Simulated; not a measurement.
YS: several calculations on one system

### One mode

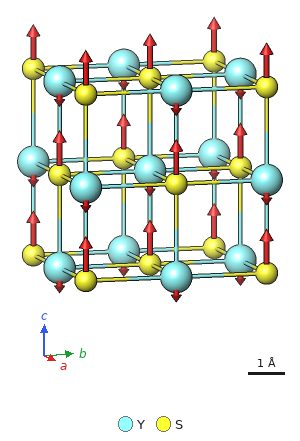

One vibrational mode of a crystal of YS relaxed at 6 GPa at the zone centre. The red arrows are the displacements of the atoms (eigenvector over the root of the mass), of arbitrary overall length and sign. The picture is a ball-and-stick view of the conventional cell (4 times the calculation's cell), seen slightly off an axis. Lengths and directions refer to the drawn axes.

Level of theory: DFT PBEsol, scalar-relativistic, plane waves, PAW.

Input file:
```yaml
crystal:
  lattice:
    - [0.0, 2.6838233807, 2.6838233807]
    - [2.6838233807, 0.0, 2.6838233807]
    - [2.6838233807, 2.6838233807, 0.0]
  atoms:
    - { symbol: "Y", position: [0.5, 0.5, 0.5] }
    - { symbol: S, position: [0.0, 0.0, 0.0] }
basis:
  ecutwfc: 420
kpoints:
  mp_grid: { grid: [14, 14, 14] }
hamiltonian:
  xc: pbesol
scf:
  occupations: { method: fermi_dirac, width: 0.15 }
output:
  eigenvalues: true
phonons:
  method: dfpt
  eigenvectors: true
```

Command:
```bash
dft run input.yaml --threads 1 --pin off --max-ram 3072MiB --backend cpu --events-out ev --progress --plain --runs-dir out
```

The frequencies depend somewhat on the k-mesh and the smearing.

What mode is this, and where does it lie in the spectrum?

This is the T₁u mode (triply degenerate; one member of the set is drawn) at 326 cm⁻¹, the only optical level, infrared-active by symmetry. The S sublattice moves against the Y sublattice, along c; it stretches the shortest S–Y bonds (2.68 Å); the kinetic energy is shared as S 73 %, Y 27 %. The crystal is a metal, so free carriers screen the infrared response.

### Softest mode

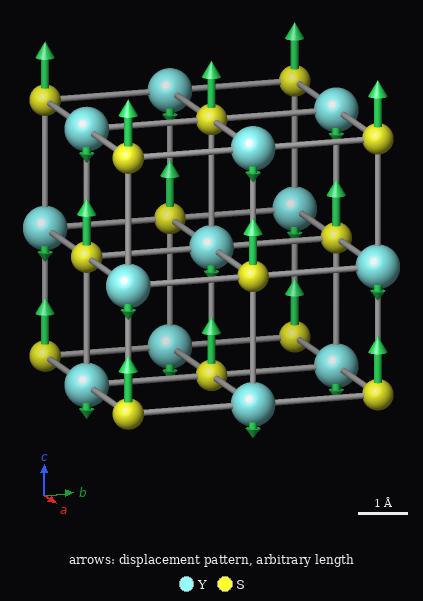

The lowest optical mode of solid YS, space group Fm-3m (No. 225), at the zone centre. The green arrows give the relative displacements of the atoms. Style: ball-and-stick. Shown: the conventional cell (4 times the calculation's cell), slightly off an axis. Lengths and directions refer to the drawn axes.

All numbers below come from DFT PBEsol, scalar-relativistic, plane waves, PAW. Set-up: plane-wave cutoff 420 eV; k-point mesh 14 × 14 × 14; occupations fermi dirac; smearing width 0.15 eV; no spin polarisation.

The frequencies depend somewhat on the k-mesh and the smearing.

**Is the structure stable against all modes at this point?**

Yes: this softest mode has a real frequency, and so have all others here. That speaks for this wave vector alone: the rest of the zone wasn't checked in this run. This is the T₁u mode (triply degenerate; one member of the set is drawn) at 36.7 meV, the only optical level, infrared-active by symmetry. The S sublattice moves against the Y sublattice, along c; it stretches the shortest S–Y bonds (2.73 Å); the kinetic energy is shared as S 73 %, Y 27 %. The crystal is a metal, so free carriers screen the infrared response.

### Softest mode

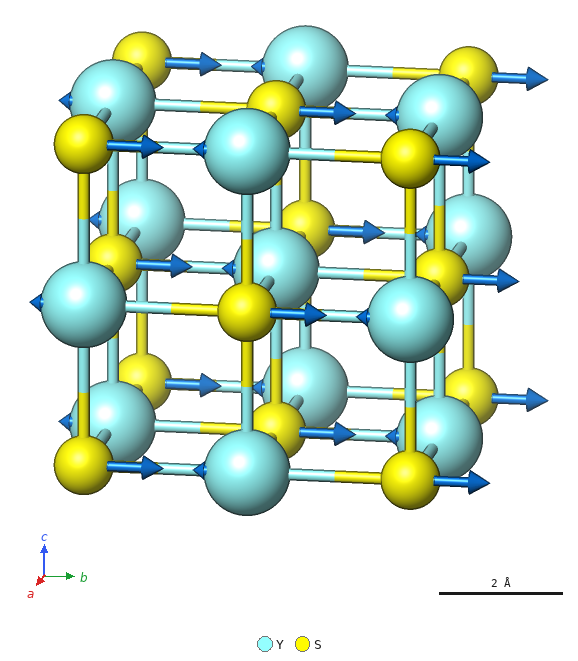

The lowest optical mode of a crystal of YS at 0.98 times its rest volume, space group Fm-3m (No. 225), at the zone centre. The blue arrows are the displacements of the atoms (eigenvector over the root of the mass), of arbitrary overall length and sign. Style: ball-and-stick. Shown: the conventional cell (4 times the calculation's cell), slightly off an axis. Lengths and directions refer to the drawn axes.

These are results of an electronic-structure code, DFT PBEsol, scalar-relativistic, plane waves, PAW, not measurements. Settings: plane-wave cutoff 420 eV; k-point mesh 14 × 14 × 14; occupations fermi dirac; smearing width 0.15 eV; no spin polarisation.

The frequencies depend somewhat on the k-mesh and the smearing.

Is the structure stable against all modes at this point?

Yes: this softest mode has a real frequency, and so have all others here. That speaks for this wave vector alone: the rest of the zone wasn't checked in this run. This is the T₁u mode (triply degenerate; one member of the set is drawn) at 38.1 meV, the only optical level, infrared-active by symmetry. The S sublattice moves against the Y sublattice, along b; it stretches the shortest S–Y bonds (2.71 Å); the kinetic energy is shared as S 73 %, Y 27 %. The crystal is a metal, so free carriers screen the infrared response.

Time and hardware: 3 timed runs behind this (PBEsol phonon) took 35 to 37 s of wall time each, on one thread of Arm Neoverse V2. The hosts were shared, and the program was a development build.
